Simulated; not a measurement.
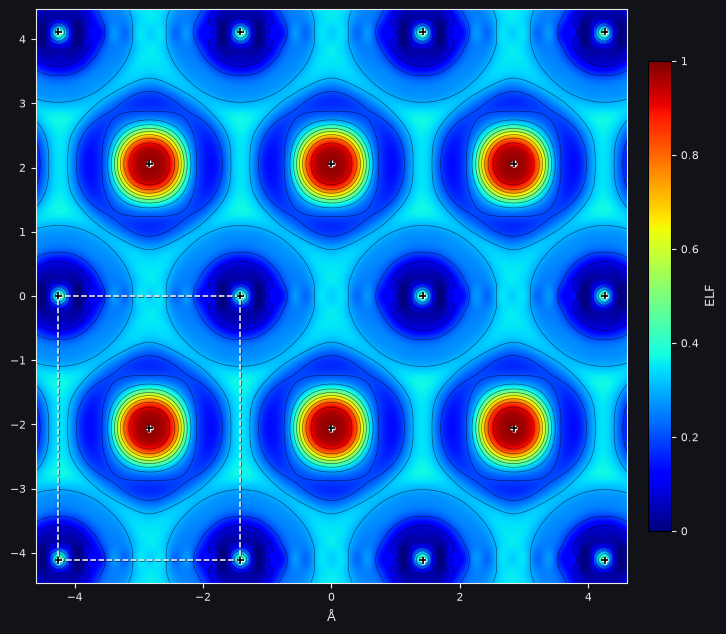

The electron localisation function on a plane through atoms (crosses mark nuclei in the plane).

Level of theory: DFT PBEsol, scalar-relativistic, plane waves, PAW.

Candidates:
A. GaCo, a = 2.84 Å, b = 2.84 Å, c = 2.98 Å, α = 90.00°, β = 90.00°, γ = 90.00°. Space group P4/mmm; computed pressure about −8 GPa in this cell; computed without spin polarisation.
B. Zr$_{2}$Ir, a = 6.46 Å, b = 6.46 Å, c = 5.65 Å, α = 90.00°, β = 90.00°, γ = 90.00°. Space group I4/mcm; a structure from a database of computed crystals, not necessarily the ambient phase; computed without spin polarisation.

> Which candidate gave the map?

Candidate A: GaCo on the (101̄) plane of the conventional cell, which holds Ga and Co. Ga–Co (2.50 Å): the ELF is about 0.30 at the midpoint. Ga–Ga (2.84 Å): the ELF is about 0.35 at the midpoint (no shared electron pair shows on this line).

Run times: of two timed runs behind this (PBEsol single point; inputs of 2 to 6 atoms), the shorter needed 17 s of wall time and the longer 69 s, on 1 to 2 threads of Arm Neoverse V1. The hosts were shared, and the program was a development build.
